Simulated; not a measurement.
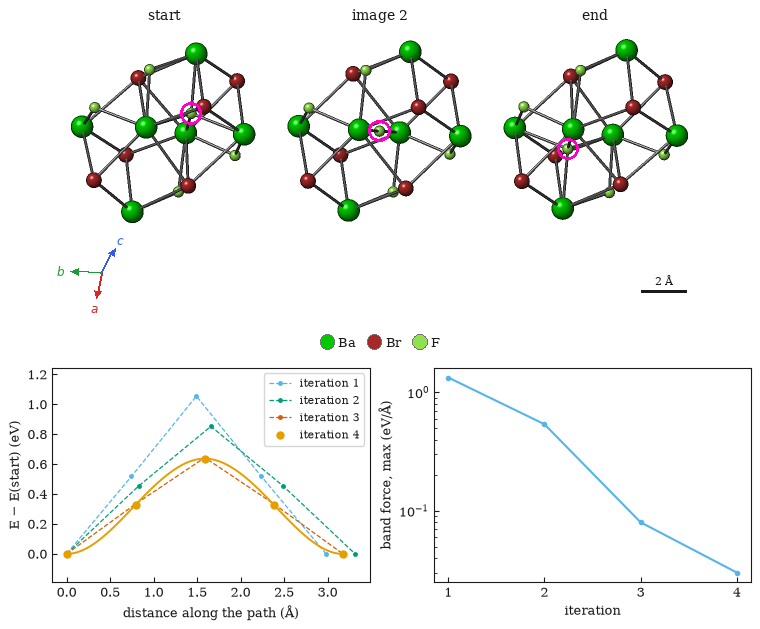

A nudged-elastic-band calculation for a defect cell of composition Ba8Br8F7 (cell charge +1) with an F vacancy (23 atoms in the cell). Images are numbered from 0 (start) to 4 (end). The plot follows the band through its iterations. The picture is a ball-and-stick view of the atoms within 4.5 Å of the middle of the path, seen from a free direction. The moving atom is ringed, with any periodic copies. Bonds to atoms that aren't drawn are left out.

Computed with an electronic-structure code, DFT PBEsol, scalar-relativistic, plane waves, PAW. Run with plane-wave cutoff 420 eV; k-point mesh 4 × 4 × 4; Gaussian smearing 0.05 eV; 3 movable images; no climbing image; force threshold 0.05 eV/Å; iteration limit 5.

How did the profile develop, and is the result final?

The run is converged, with reservations. The band converged in 4 iterations. The largest component of the band force went from 1.3 to 0.03 eV/Å. No image climbed, so unless symmetry puts the highest image on the saddle point, the true maximum along this path can be higher. The first iteration put the highest image at 1.06 eV. The two ends have the same energy, and the highest point, image 2, lies 0.64 eV above the start.

Limits of the set-up: the cell is charged, on a uniform background, and energies carry no finite-size correction.

Time and hardware: the PBEsol path search behind this (23 atoms in its input) took 21 min (wall time) on 4 threads of Arm Neoverse V2, with a peak memory of 6.1 GiB. Launch command: `dft run input.yaml --threads 4 --pin off --max-ram 9216MiB --backend cpu --events-out ev --progress --plain --runs-dir out`. The host was shared, so the time is rough. The program was a development build.
